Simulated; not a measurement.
The structure in question:

Space group P1 (No. 1). a = 3.979 Å, b = 4.136 Å, c = 5.997 Å, α = 78.27°, β = 89.73°, γ = 82.93°
```tsv
atom	site	symmetry	x	y	z
In	1a	1	0.0000	0.0000	0.0000
Ga	1a	1	0.5503	0.5235	0.5063
As	1a	1	0.5792	0.9162	0.7159
As	1a	1	0.0370	0.4681	0.2540
```

Characterise the structure given above.

It has the composition InGaAs2. There is no symmetry operation other than the lattice translations (P1). Content of the cell: 1 In, 1 Ga, 2 As (Z = 1). Each In atom has four As at 2.40 to 2.89 Å around it. Ga bonds to four As in a distorted tetrahedral arrangement at 2.26 to 2.61 Å. Each As atom has two In and two Ga (2.40 to 2.89 Å to In, 2.26 to 2.61 Å to Ga) around it. The bonds build a three-dimensional framework.

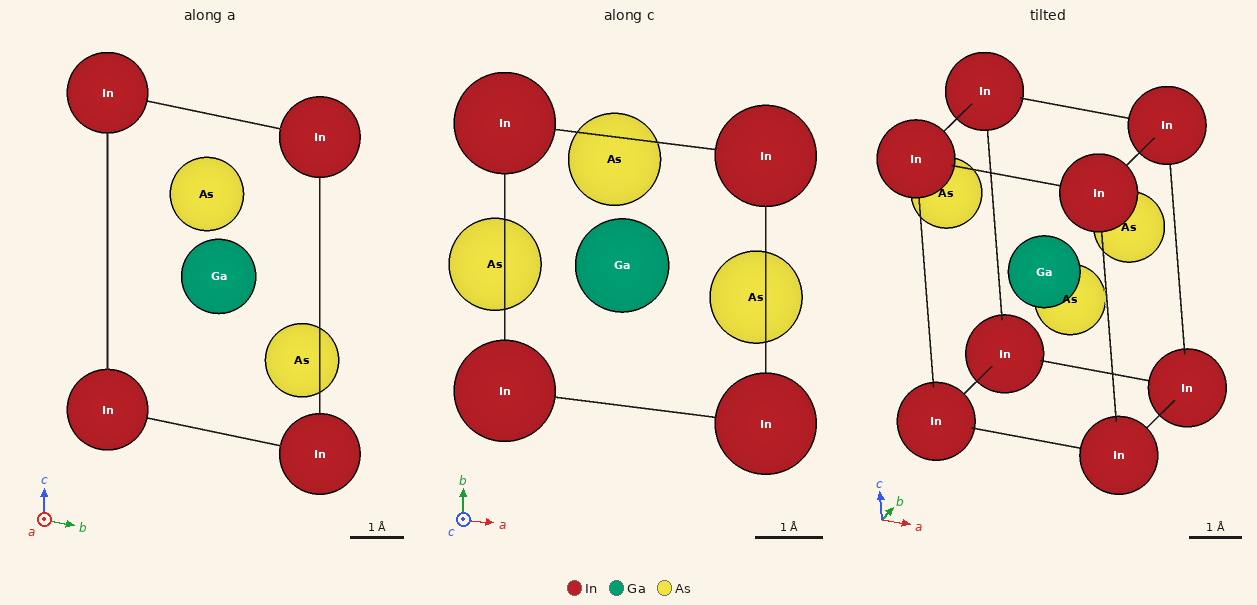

An orthographic spheres-only view of the structure, along the a axis, along the c axis and slightly off an axis. Atoms at the boundary of the unit cell (the box) are drawn once for each face, edge or corner they touch.

The model was built from a structure listed in the Materials Project. The cell was then strained or its atoms displaced on purpose. It was run through an electronic-structure code as a DFT input.

At this level of theory the run's own cell isn't at rest (compressed, at 5 GPa and force components up to 2.1 eV/Å), so its distances can differ from those at equilibrium, the more so the softer the solid.

A run of the PBEsol single point behind this (4 atoms in its input) took 61 s of wall time on one thread of Arm Neoverse V2, with a peak memory of 0.69 GiB. Command: `dft run input.yaml --threads 1 --pin off --max-ram 2560MiB --backend cpu --events-out ev --progress --plain --runs-dir out`. The host was shared, so the time is rough. The program was a development build.
